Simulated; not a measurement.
## Two runs on Mo3Se4

System: Mo3Se4 (14 atoms in the cell).
Method of the first run: DFT PBE, scalar-relativistic, plane waves, PAW, no spin polarisation.

The structure derives from an entry of the Crystallography Open Database. Text and figures count atoms from 1; the logs count them from 0 in places.

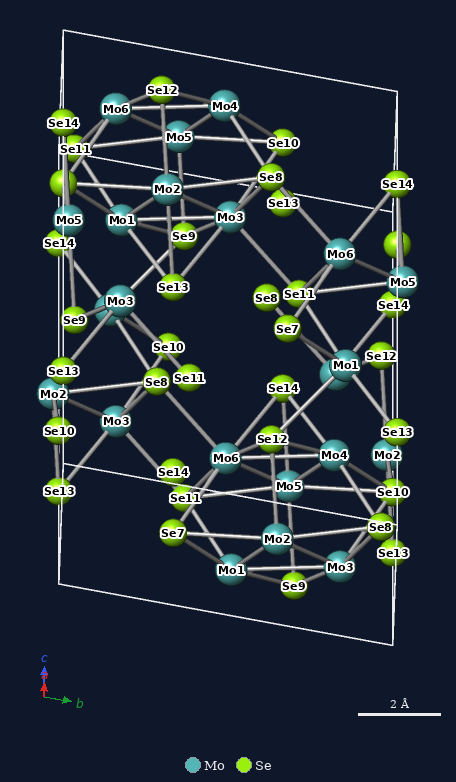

Figure 1. The structure as given in the input (ball-and-stick view of the cell 3 times as large as that of the calculation, set on its symmetry axes, seen at an oblique angle; atoms are numbered from 1 in the order of the input).

## Input file, the first run
```yaml
crystal:
  lattice:
    - [4.7725, 2.7554041597, 3.7366666667]
    - [-4.7725, 2.7554041597, 3.7366666667]
    - [0.0, -5.5108083194, 3.7366666667]
  atoms:
    - { symbol: Mo, position: [0.223, 0.4129, 0.5461] }
    - { symbol: Mo, position: [0.5461, 0.223, 0.4129] }
    - { symbol: Mo, position: [0.4129, 0.5461, 0.223] }
    - { symbol: Mo, position: [0.777, 0.5871, 0.4539] }
    - { symbol: Mo, position: [0.4539, 0.777, 0.5871] }
    - { symbol: Mo, position: [0.5871, 0.4539, 0.777] }
    - { symbol: Se, position: [0.3792, 0.1274, 0.7447] }
    - { symbol: Se, position: [0.7447, 0.3792, 0.1274] }
    - { symbol: Se, position: [0.1274, 0.7447, 0.3792] }
    - { symbol: Se, position: [0.6208, 0.8726, 0.2553] }
    - { symbol: Se, position: [0.2553, 0.6208, 0.8726] }
    - { symbol: Se, position: [0.8726, 0.2553, 0.6208] }
    - { symbol: Se, position: [0.2137, 0.2137, 0.2137] }
    - { symbol: Se, position: [0.7863, 0.7863, 0.7863] }
basis:
  ecutwfc: 500
  fft_grid_basis: typed
kpoints:
  mp_grid: { grid: [6, 6, 6] }
hamiltonian:
  xc: pbe
  pseudopotentials: { kind: paw }
scf:
  occupations: { method: gaussian, width: 0.05 }
output:
  forces: true
  stress: true
  eigenvalues: true
  bader: true
  write_density: true
  volumetric_format: npy
  elf: true
```

Launched with:
```bash
dft run input.yaml --threads 4 --pin off --max-ram 8192MiB --backend cpu --events-out ev --progress --plain --runs-dir out
```

Hardware: 4 threads of Intel Xeon (Granite Rapids), 64 GiB of memory available, shared host.

## Output, shortened to warnings, some set-up lines, iterations and results (the first run)
```
Basis set: ecut = 500 eV, 7489 PW (Γ), exchange–correlation on 100×100×100 points (8 copies of the dense FFT grid, shifted against one another)
Symmetry: 6 space group operations
k-points: 40 of 216
Initial density: superposition of atomic densities (neutral atoms: chi_scale 0, normalization atom), corrected by the library's trained network
[...]
SCF iter   1: F=—  HF=-73496.045006 eV  |F-HF|=—  |Δ(HF+E_count)|=         —  Δρ=4.44e-3  dr2=2.76e-2  ethr=1.77e-3  ⟨swp⟩=5.6  Hψ=17026  notcnv=0  defer=402
SCF iter   2: F=—  HF=-73496.062183 eV  |F-HF|=—  |Δ(HF+E_count)|=   1.72e-2  Δρ=1.15e-3  dr2=5.58e-3  ethr=1.30e-5  ⟨swp⟩=2.1  Hψ=9146  notcnv=0  defer=603
SCF iter   3: F=—  HF=-73496.061187 eV  |F-HF|=—  |Δ(HF+E_count)|=   9.96e-4  Δρ=5.49e-4  dr2=1.53e-3  ethr=2.63e-6  ⟨swp⟩=2.0  Hψ=6931  notcnv=0  defer=603
SCF iter   4: F=—  HF=-73496.060777 eV  |F-HF|=—  |Δ(HF+E_count)|=   4.10e-4  Δρ=1.73e-4  dr2=1.22e-4  ethr=7.23e-7  ⟨swp⟩=2.0  Hψ=6909  notcnv=0  defer=603
SCF iter   5: F=—  HF=-73496.060747 eV  |F-HF|=—  |Δ(HF+E_count)|=   2.98e-5  Δρ=4.24e-5  dr2=6.69e-6  ethr=5.74e-8  ⟨swp⟩=2.0  Hψ=6204  notcnv=0  defer=603
SCF iter   6: F=—  HF=-73496.059894 eV  |F-HF|=—  |Δ(HF+E_count)|=   8.53e-4  Δρ=1.25e-5  dr2=6.28e-7  ethr=3.16e-9  ⟨swp⟩=2.0  Hψ=6633  notcnv=0  defer=603
SCF iter   7: F=-73496.059894 eV  HF=-73496.059894 eV  |F-HF|=2.39e-8  |Δ(HF+E_count)|=   5.35e-8  Δρ=2.80e-6  dr2=3.57e-8  ethr=4.72e-11  ⟨swp⟩=12.3  Hψ=23935  notcnv=0
SCF 1 converged in 7 iterations: F = -73496.059894 eV  dr2 = 3.57e-8
SCF converged after 7 iterations
Free energy (F): -73496.059894 eV
Harris-Foulkes:  -73496.059894 eV  (|F-HF|=2.39e-8)
Internal energy: -73496.046753 eV  (E = F + TS)
E sigma→0 (E₀):  -73496.053323 eV
Entropy (-TS):   -0.013141 eV (-0.939 meV/atom)
Fermi energy:    11.845092 eV
--- Per-component energies (eV) ---
  E_band       = -3681.637173
  E_kinetic    = 3606.337054
  E_local      = -28374.684258  (includes V_loc(G=0)·N_el)
  E_nonlocal   = -3901.208454
  E_hartree    = 13135.934865
  E_xc         = -1938.274645
  E_vxc        = -2164.750278  (∫ρ·V_xc dr)
  E_paw        = -34502.681867  (= ΣΔE_a)
  E_vpaw       = 880.810256  (= ΣTr[D̂ρ^β])
  E_aug_tail   = -0.001624  (compensation charges beyond the density's cutoff)
  E_ewald      = -21521.467822
  E_smearing   = -0.013141  (= −TS)
  E_closure    = -0.000000  (closes the sum)
  Σ components = -73496.059894   (vs F -73496.059894, Δ=0.00e0)
--- Forces (eV/Å), atoms counted from 1 ---
  atom   1  Mo    -0.06304095     0.03384446     0.05646147
  atom   2  Mo     0.00221032    -0.07151730     0.05646147
  atom   3  Mo     0.06083064     0.03767284     0.05646147
  atom   4  Mo     0.06304095    -0.03384446    -0.05646147
  atom   5  Mo    -0.00221032     0.07151730    -0.05646147
  atom   6  Mo    -0.06083064    -0.03767284    -0.05646147
  atom   7  Se     0.04269106    -0.12538645     0.09215933
  atom   8  Se     0.08724232     0.09966477     0.09215933
  atom   9  Se    -0.12993338     0.02572169     0.09215933
  atom  10  Se    -0.04269106     0.12538645    -0.09215933
  atom  11  Se    -0.08724232    -0.09966477    -0.09215933
  atom  12  Se     0.12993338    -0.02572169    -0.09215933
  atom  13  Se    -0.00000000     0.00000000    -0.07373697
  atom  14  Se     0.00000000    -0.00000000     0.07373697
  max |Σ_I F_I| component: 2.78e-17 eV/Å
--- Stress (GPa, compression-positive) ---
        2.654847      -0.000000       0.000000
        0.000000       2.654847      -0.000000
        0.000000       0.000000       2.140498
  P = ⅓ Tr σ = 2.4834 GPa (24.834 kbar)
--- Bader charges: 14 sites ---
  site symbol  charge [e]  shift [e]
     0     Mo      0.7835     0.0008
     1     Mo      0.7835     0.0008
     2     Mo      0.7835     0.0008
     3     Mo      0.7835     0.0008
     4     Mo      0.7835     0.0008
     5     Mo      0.7835     0.0008
     6     Se     -0.6081     0.0006
     7     Se     -0.6081     0.0006
     8     Se     -0.6081     0.0006
     9     Se     -0.6081     0.0006
    10     Se     -0.6081     0.0006
    11     Se     -0.6081     0.0006
    12     Se     -0.5261     0.0005
    13     Se     -0.5261     0.0005
  estimated error of the sums over rays = 7.0e-4 e
```

The second run used a changed input.

## The two runs side by side

| quantity | the first run | the second run |
| --- | --- | --- |
| outcome | converged | converged |
| free energy per atom (eV) | −5249.7186 | −5259.9229 |
| energy per atom, smearing taken to zero (eV) | −5249.7181 | −5259.9225 |
| gap on the mesh (eV) | 0.00 | 0.00 |
| pressure (GPa) | 2.48 | 0.94 |
| largest force (eV/Å) | 0.161 | 0.358 |
| SCF iterations | 7 | 8 |
| irreducible k-points | 40 | 40 |
| plane waves at Γ | 7489 | 7489 |
| wall time (shared host) | 47 s | 51 s |

What was changed in the input?

The change (lines with − go, lines with + come):
```diff
-  xc: pbe
+  xc: r2scan
-  elf: true
```

The total energies belong to different methods, so their difference says nothing on which is more stable or more accurate. The pressure goes from 2.48 to 0.94 GPa. The largest force goes from 0.161 to 0.358 eV/Å. The functional changes from PBE to r2SCAN. The SCF takes 8 iterations against 7.

## Output, shortened to warnings, some set-up lines, iterations and results (the second run)
```
Basis set: ecut = 500 eV, 7489 PW (Γ), exchange–correlation on 200×200×200 points (64 copies of the dense FFT grid, shifted against one another)
Symmetry: 6 space group operations
k-points: 40 of 216
Initial density: superposition of atomic densities (neutral atoms: chi_scale 0, normalization atom), corrected by the library's trained network
[...]
SCF iter   1: F=—  HF=-73638.865916 eV  |F-HF|=—  |Δ(HF+E_count)|=         —  Δρ=1.08e-2  dr2=6.43e-1  dr2_τ=1.78e-1  ethr=1.77e-3  ⟨swp⟩=6.0  Hψ=17094  notcnv=0  defer=382
SCF iter   2: F=—  HF=-73638.938997 eV  |F-HF|=—  |Δ(HF+E_count)|=   7.31e-2  Δρ=4.85e-3  dr2=7.23e-2  dr2_τ=3.45e-2  ethr=3.03e-4  ⟨swp⟩=3.1  Hψ=10193  notcnv=0  defer=612
SCF iter   3: F=—  HF=-73638.924278 eV  |F-HF|=—  |Δ(HF+E_count)|=   1.47e-2  Δρ=1.63e-3  dr2=1.27e-2  dr2_τ=5.18e-4  ethr=3.41e-5  ⟨swp⟩=2.0  Hψ=8776  notcnv=0  defer=612
SCF iter   4: F=—  HF=-73638.921588 eV  |F-HF|=—  |Δ(HF+E_count)|=   2.69e-3  Δρ=4.61e-4  dr2=1.45e-3  dr2_τ=4.71e-5  ethr=6.01e-6  ⟨swp⟩=2.9  Hψ=9178  notcnv=0  defer=612
SCF iter   5: F=—  HF=-73638.921479 eV  |F-HF|=—  |Δ(HF+E_count)|=   1.09e-4  Δρ=1.25e-4  dr2=4.48e-5  dr2_τ=3.90e-6  ethr=6.85e-7  ⟨swp⟩=2.0  Hψ=6462  notcnv=0  defer=612
SCF iter   6: F=—  HF=-73638.920600 eV  |F-HF|=—  |Δ(HF+E_count)|=   8.79e-4  Δρ=3.98e-5  dr2=2.92e-6  dr2_τ=3.92e-7  ethr=2.11e-8  ⟨swp⟩=2.5  Hψ=9016  notcnv=0  defer=612
SCF iter   7: F=—  HF=-73638.920601 eV  |F-HF|=—  |Δ(HF+E_count)|=   1.28e-6  Δρ=1.17e-5  dr2=3.07e-7  dr2_τ=2.84e-8  ethr=1.38e-9  ⟨swp⟩=2.0  Hψ=6880  notcnv=0  defer=612
SCF iter   8: F=-73638.920601 eV  HF=-73638.920601 eV  |F-HF|=7.13e-9  |Δ(HF+E_count)|=   5.26e-8  Δρ=2.71e-6  dr2=2.76e-8  dr2_τ=2.31e-9  ethr=4.72e-11  ⟨swp⟩=12.8  Hψ=23186 …
SCF 1 converged in 8 iterations: F = -73638.920601 eV  dr2 = 2.76e-8
SCF converged after 8 iterations
Free energy (F): -73638.920601 eV
Harris-Foulkes:  -73638.920601 eV  (|F-HF|=7.13e-9)
Internal energy: -73638.909377 eV  (E = F + TS)
E sigma→0 (E₀):  -73638.914989 eV
Entropy (-TS):   -0.011224 eV (-0.802 meV/atom)
Fermi energy:    11.703661 eV
--- Per-component energies (eV) ---
  E_band       = -3869.098546
  E_kinetic    = 3601.450509
  E_local      = -28362.083827  (includes V_loc(G=0)·N_el)
  E_nonlocal   = -3900.491251
  E_hartree    = 13127.314880
  E_xc         = -1860.363850
  E_vxc        = -2387.066397  (∫ρ·V_xc dr)
  E_paw        = -34707.821005  (= ΣΔE_a)
  E_vpaw       = 781.356352  (= ΣTr[D̂ρ^β])
  E_aug_tail   = -0.001625  (compensation charges beyond the density's cutoff)
  E_vtau       = 143.095934  (kinetic-family band-sum trace: ∫τ·v_τ [+ j·A + Jᵃ·Aᵃ] dr)
  E_ewald      = -21521.467822
  E_core_change = -15.445384  (= ΣΔE_core)
  E_smearing   = -0.011224  (= −TS)
  E_closure    = -0.000000  (closes the sum)
  Σ components = -73638.920601   (vs F -73638.920601, Δ=0.00e0)
--- Forces (eV/Å), atoms counted from 1 ---
  atom   1  Mo     0.16333370     0.28775934     0.13721601
  atom   2  Mo    -0.33087374    -0.00242854     0.13721601
  atom   3  Mo     0.16754005    -0.28533080     0.13721601
  atom   4  Mo    -0.16333370    -0.28775934    -0.13721601
  atom   5  Mo     0.33087374     0.00242854    -0.13721601
  atom   6  Mo    -0.16754005     0.28533080    -0.13721601
  atom   7  Se     0.07114641    -0.00220683     0.07538874
  atom   8  Se    -0.03366203     0.06271801     0.07538874
  atom   9  Se    -0.03748438    -0.06051118     0.07538874
  atom  10  Se    -0.07114641     0.00220683    -0.07538874
  atom  11  Se     0.03366203    -0.06271801    -0.07538874
  atom  12  Se     0.03748438     0.06051118    -0.07538874
  atom  13  Se     0.00000000     0.00000000     0.10751409
  atom  14  Se    -0.00000000     0.00000000    -0.10751409
  max |Σ_I F_I| component: 6.01e-17 eV/Å
--- Stress (GPa, compression-positive) ---
        1.064247      -0.000000      -0.000000
        0.000000       1.064247      -0.000000
       -0.000000       0.000000       0.679008
  P = ⅓ Tr σ = 0.9358 GPa (9.358 kbar)
--- Bader charges: 14 sites ---
  site symbol  charge [e]  shift [e]
     0     Mo      0.8649     0.0008
     1     Mo      0.8649     0.0008
     2     Mo      0.8649     0.0008
     3     Mo      0.8650     0.0008
     4     Mo      0.8649     0.0008
     5     Mo      0.8649     0.0008
     6     Se     -0.6720     0.0007
     7     Se     -0.6720     0.0007
     8     Se     -0.6720     0.0007
     9     Se     -0.6720     0.0007
    10     Se     -0.6720     0.0007
    11     Se     -0.6720     0.0007
    12     Se     -0.5789     0.0005
[...]
```
